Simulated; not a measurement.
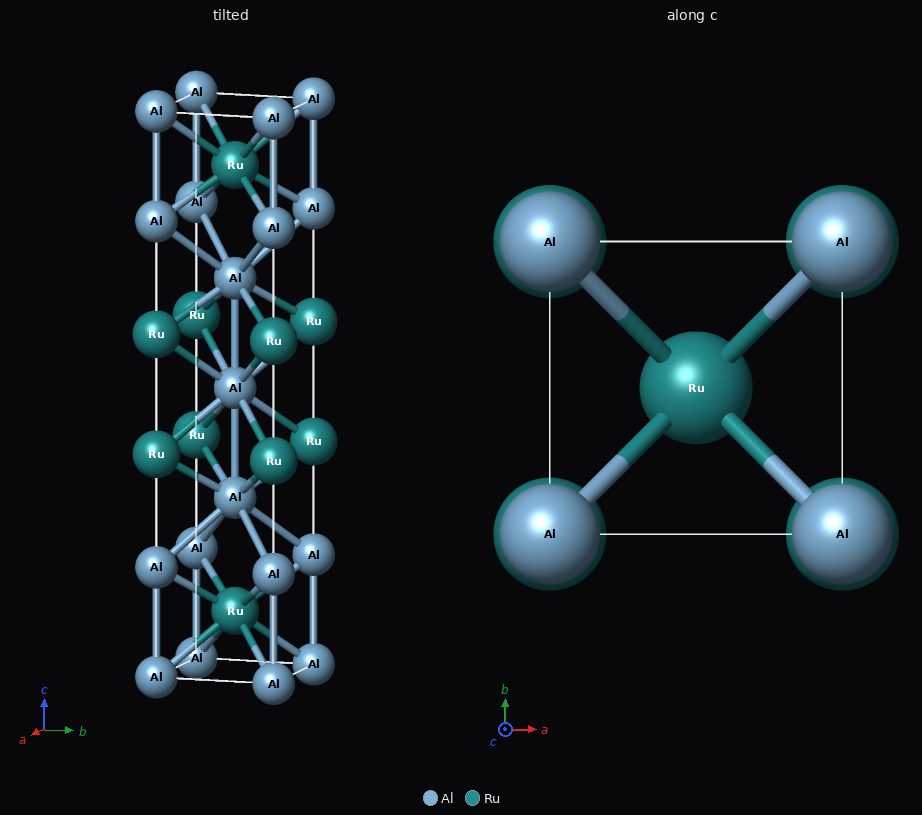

An orthographic ball-and-stick view of the structure, slightly off an axis and along the c axis. The wireframe shows the conventional unit cell. Cell: a = 3.10 Å, b = 3.10 Å, c = 14.36 Å, α = 90.00°, β = 90.00°, γ = 90.00°.

Provenance: a structure listed in the Materials Project. Earlier steps of the study may have refined or changed the cell and positions. It was run through an electronic-structure code as a DFT input.

> State composition, symmetry and coordination.

The solid is Al3Ru2. It is body-centred tetragonal, space group I4/mmm (No. 139). It has 10 atoms to the cell (6 Al, 4 Ru). By contacts within bonding range, the coordination numbers are Al 9 to 10 (mean 9.3) and Ru 8. Some metal-metal contacts may not be counted.

Theory: DFT r2SCAN, scalar-relativistic, plane waves, PAW. Numerical settings: plane waves up to 500 eV, k-points about 0.18 Å⁻¹ apart, Gaussian smearing of 0.1 eV, no spin polarisation.

> What does the calculation say: metal or gapped?

No gap: in this calculation bands cross the Fermi level.

> How are the electrons shared out in a Bader analysis?

Al +1.86 e; Ru -2.79 e.

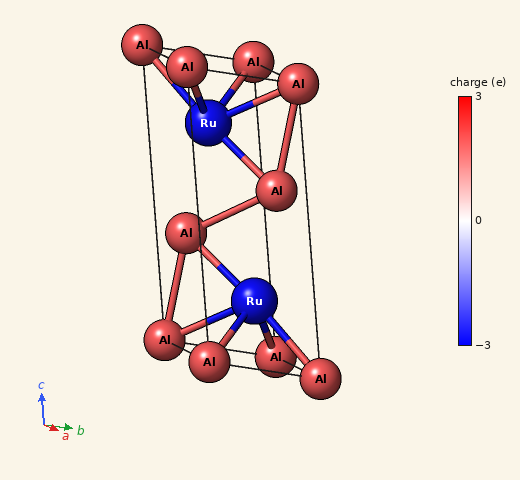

The atoms coloured by those charges. The run's cell of 5 atoms is drawn in a reduced setting, so axes and origin can differ from the first picture.

> Has the structure come to rest?

No. The largest force is 0.08 eV/Å, on Al. The pressure is -4.1 GPa, so the cell would contract.

Timing: the r2SCAN single point behind this (5 atoms in its input) took 11 min (wall time) on one thread of Intel Xeon at 2.5 GHz (Skylake/Cascade Lake), with a peak memory of 1.9 GiB. Command: `dft run input.yaml --threads 1 --pin off --max-ram 2560MiB --backend cpu --events-out ev --progress --plain --runs-dir out`. The host was shared, so the time is rough. The program was a development build.
